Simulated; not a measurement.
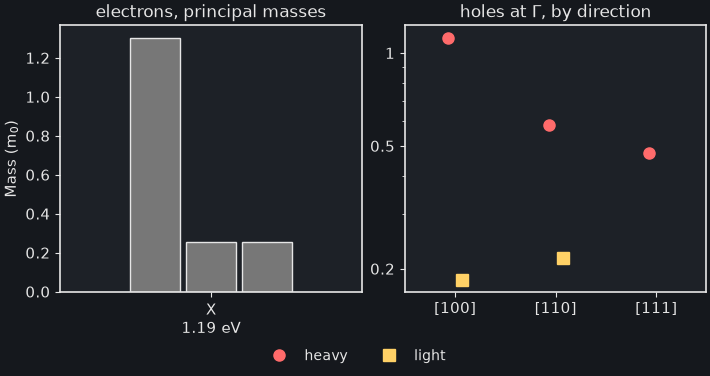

Effective masses at the band extrema of rocksalt BaTe, space group Fm-3m, 2 atoms in the primitive cell, in a cell relaxed beforehand (cubic a = 6.943 Å), in units of the free-electron mass, from finite differences of the levels. Left, the three principal masses of each conduction valley, with its energy above the valence top; right, the masses of the bands that meet at the valence top. The light hole along [111] is left out. Each mass comes from the mean inverse mass of a pair of spin states, which spin-orbit coupling splits away from the extremum where the crystal has no centre of inversion.

Computed with an electronic-structure code: PBEsol, all-electron LAPW, spin-orbit coupling, no magnetisation, 6×6×6 k mesh.

Hole masses: heavy 1.12 and light 0.185 along [100], heavy 0.474 along [111].

Estimate the light-hole mass along [111] from the Luttinger form.

Along [100] the inverse masses are γ1 ∓ 2γ2, so γ1 = 3.16 and γ2 = 1.13. Along [111] they are γ1 ∓ 2γ3 and add up to 2γ1, which gives a light mass of 0.238. The run gives 0.238, and γ3 = 0.52.

What are the masses of the lowest valley?

It lies at X, 1.19 eV above the valence top, with one mass of 1.3 and two of 0.256. Its 3 equivalent valleys give a density-of-states mass N^(2/3) (m1 m2 m3)^(1/3) = 0.915, and averaged over them a conductivity mass 3/(1/m1 + 1/m2 + 1/m3) = 0.349.

Not shown: a further valence band at Γ, 0.870 eV under the top.

LDA, GGA and most meta-GGA functionals understate gaps. An understated gap makes light masses too light.

Cost: the run behind this (2 atoms in its input) took 42 s (wall time) on one thread of Intel Xeon Platinum 8488C (Sapphire Rapids), with a peak memory of 0.47 GiB. Command: `dft run input.yaml --threads 1 --pin off --max-ram 3072MiB --backend cpu --events-out ev --progress --plain --runs-dir out`. The host was shared, and the program was a development build.
